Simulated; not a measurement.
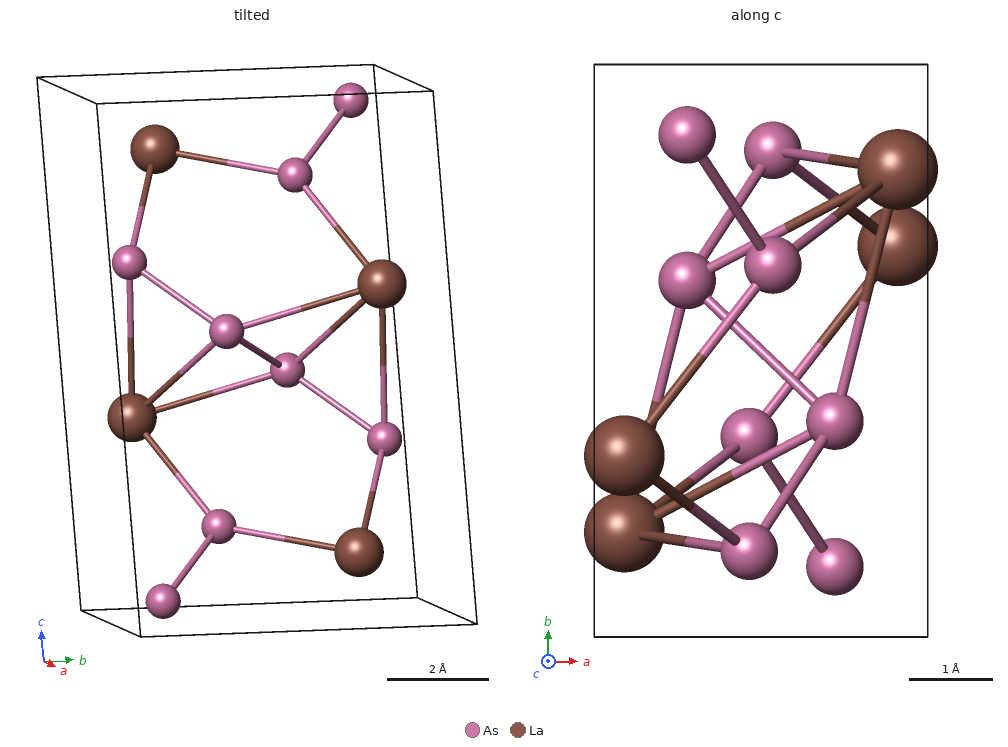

Drawn in the ball-and-stick manner and seen slightly off an axis and along the c axis. Lines trace the edges of the conventional unit cell.

LaAs₂, space group P2_1/c (No. 14), a = 4.249 Å, b = 6.973 Å, c = 10.772 Å, α = 90.00°, β = 106.94°, γ = 90.00°. Starting structure: a structure listed in the Materials Project. Earlier steps of the study may have refined or changed the cell and positions. A calculation with the program used it as input.

This one geometry was computed with an electronic-structure code (DFT, plane waves, PAW) at three levels of theory: r2SCAN, PBEsol and LDA.

Q: Which level gives the highest pressure at this volume, and what does that say about its equilibrium volume?

A: Highest: r2SCAN (-0.4 GPa), which points to the largest equilibrium volume. Lowest, with the smallest volume: LDA (-4.8 GPa). Levels within 0.5 GPa of each other can't be told apart.

Q: How does the band gap change with the level of theory?

A: PBEsol: a gap of 0.12 eV on the k-mesh; LDA: a gap of 0.14 eV on the k-mesh; r2SCAN: a gap of 0.34 eV on the k-mesh.

Q: Collect the results in a table.

A:
| level | cutoff (eV) | k-mesh of the run's cell | gap (eV) | pressure (GPa) |
| --- | --- | --- | --- | --- |
| r2SCAN | 500 | 6×4×4 | 0.34 | -0.4 |
| PBEsol | 420 | 6×4×4 | 0.12 | -3.2 |
| LDA | 420 | 6×4×4 | 0.14 | -4.8 |

Gaps are taken on the k-mesh, the band path or extra points of each run.

Wall time of the runs with 12 atoms in the input: LDA single point, 26 s; PBEsol single point, 26 s; r2SCAN single point, 68 s. They ran on 4 threads of Arm Neoverse V2. Launch command: `dft run input.yaml --threads 4 --pin off --max-ram 8192MiB --backend cpu --events-out ev --progress --plain --runs-dir out`. Each time covers all that its run computed. The hosts were shared, and the program was a development build.
